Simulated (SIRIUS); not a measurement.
```cif
data_structure
_symmetry_space_group_name_H-M 'P 1'
_symmetry_Int_Tables_number 1
_cell_length_a 3.3852
_cell_length_b 3.3852
_cell_length_c 3.4292
_cell_angle_alpha 90.000
_cell_angle_beta 90.000
_cell_angle_gamma 120.000
_cell_volume 34.03
loop_
_atom_site_label
_atom_site_type_symbol
_atom_site_fract_x
_atom_site_fract_y
_atom_site_fract_z
_atom_site_occupancy
Hf1 Hf 0.00000 0.00000 0.00000 1
S1 S 0.66667 0.33333 0.50000 1
```

Space group P-6m2; a structure from a database of computed crystals, not necessarily the ambient phase.

Computed with SIRIUS, Kohn-Sham DFT of a periodic cell, PBEsol, all-electron FP-LAPW.

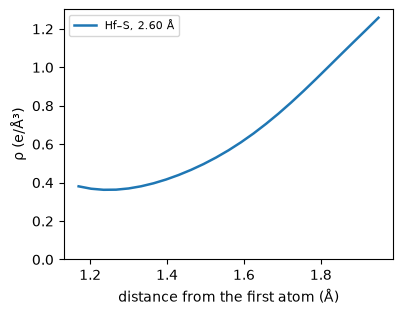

HfS. Total electron density along straight lines between neighbouring atoms. The curves leave out the atomic cores.

### What can be read from the curves?

Hf–S (2.60 Å): ρ at the midpoint is about 0.37 e/Å³.

Time and hardware: the PBEsol single point behind this (2 atoms in its input) took 80 s of wall time on one thread of AMD EPYC 7R43 (Zen 3). The host was shared, so the time is rough.
